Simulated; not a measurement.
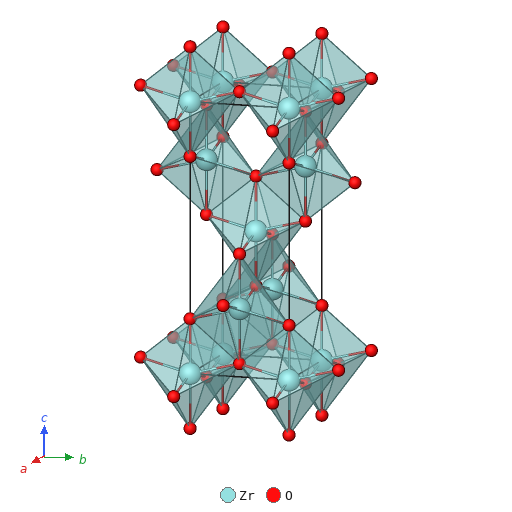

System: ZrO₂, space group I4_1/amd (No. 141). The picture shows the conventional cell.

The given structure:
```cif
data_structure
_symmetry_space_group_name_H-M 'P 1'
_symmetry_Int_Tables_number 1
_cell_length_a 6.0531
_cell_length_b 6.0531
_cell_length_c 6.0531
_cell_angle_alpha 141.260
_cell_angle_beta 141.260
_cell_angle_gamma 55.945
_cell_volume 86.19
loop_
_atom_site_label
_atom_site_type_symbol
_atom_site_fract_x
_atom_site_fract_y
_atom_site_fract_z
_atom_site_occupancy
Zr1 Zr 0.75000 0.25000 0.50000 1
Zr2 Zr 0.00000 0.00000 0.00000 1
O1 O 0.54839 0.04839 0.50000 1
O2 O 0.95161 0.45161 0.50000 1
O3 O 0.20161 0.20161 0.00000 1
O4 O 0.79839 0.79839 0.00000 1
```

Computed with an electronic-structure code: all-electron LAPW DFT, no spin polarisation; energies at scaled volumes of the given cell, shape and fractions fixed, counted from the fit's minimum, third-order Birch-Murnaghan fit. Level: PBE.

k mesh 9×9×9; occupations Fermi–Dirac; smearing width 0.05 eV; potentials all electron LAPW, scalar relativistic; program settings basis error eV/atom 0.001.

Describe the result: the energy and pressure against volume. The volume takes the values 13.50, 13.79, 14.08, 14.36, 14.65, 14.94, 15.23 Å³/atom.

A third-order Birch–Murnaghan fit gives V0 = 14.56 Å³/atom, B0 = 181 GPa and B′ = 4.2. The energy is 49.57 meV/atom at volume 13.50 Å³/atom and 15.86 meV/atom at 15.23 Å³/atom; the lowest computed point is at volume 14.65 Å³/atom (0.31 meV/atom), and no other minimum shows. The pressure falls from 16.00 GPa at volume 13.50 Å³/atom to −7.36 GPa at 15.23 Å³/atom, and changes sign near 14.56 Å³/atom.

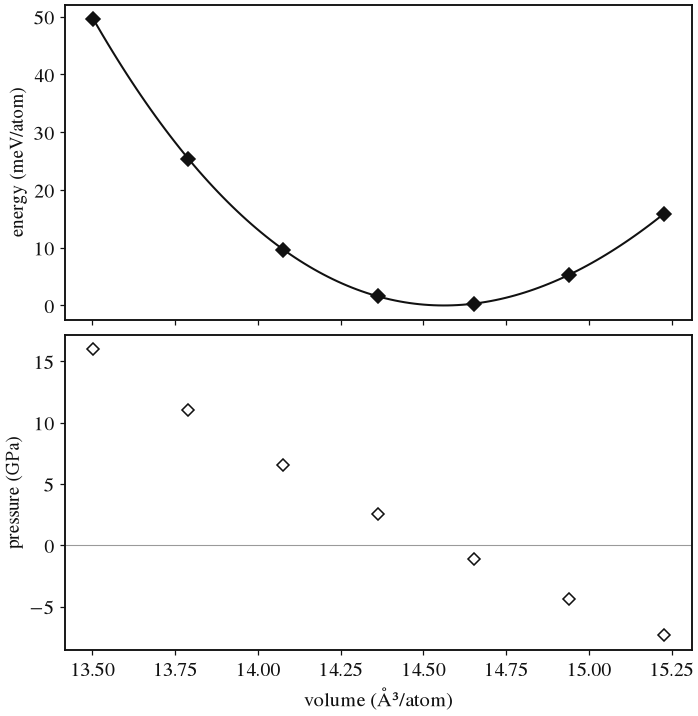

Note: the atomic fractions, and in a volume scan the shape, are frozen while scaling, which makes layered, chain and framework solids too stiff.

The PBE equation of state behind this (6 atoms in its input) took 5.7 min on 4 threads of AMD EPYC 7R43 (Zen 3). The host was shared, and the program was a development build.
